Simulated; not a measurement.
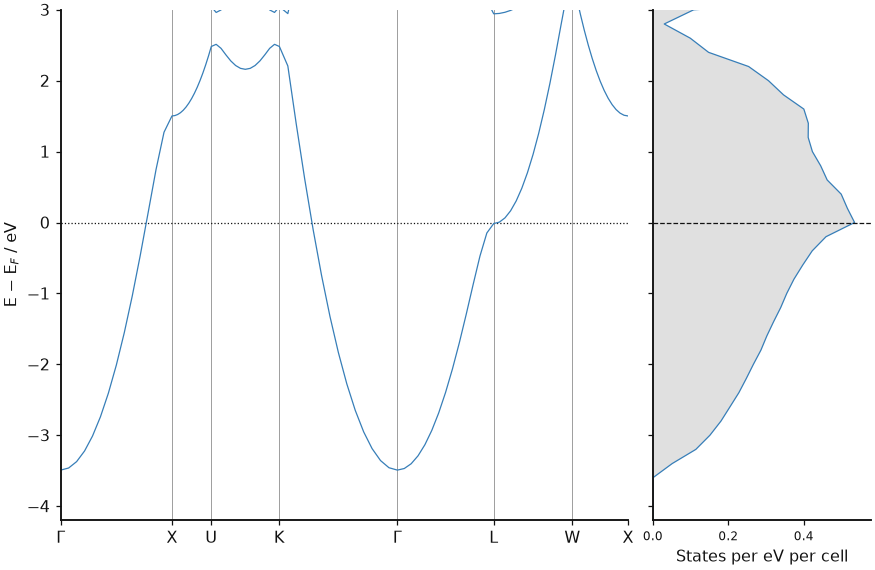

Band structure and density of states. Energies are counted from the Fermi level. The path runs straight from each named point to the next.

Which system does the plot belong to?
A. Li, space group Fm-3m, 1 atom in the cell; LDA
B. Rb₂PdC₂, space group P-3m1 (No. 164), 5 atoms in the cell; r2SCAN
C. Co, space group Fm-3m, 1 atom in the cell; PBE, no spin polarisation

A. A metal: 1 band crosses the Fermi level along this path. A face-centred cubic lattice: the path Γ–X–U–K–Γ–L–W–X runs through the special points of its Brillouin zone. The density of states at the Fermi level is about 0.5 per eV and cell (mean within 0.25 eV).

Level of theory: DFT, LDA, all-electron LAPW, scalar-relativistic, no spin polarisation, 16×16×16 k mesh, Fermi-Dirac smearing of 0.08 eV.

Run times: 3 timed runs behind this took 3 to 31 s of wall time each, on 1 to 2 threads of Arm Neoverse V1 (where recorded). Some hosts were shared with other jobs. The program was a development build.
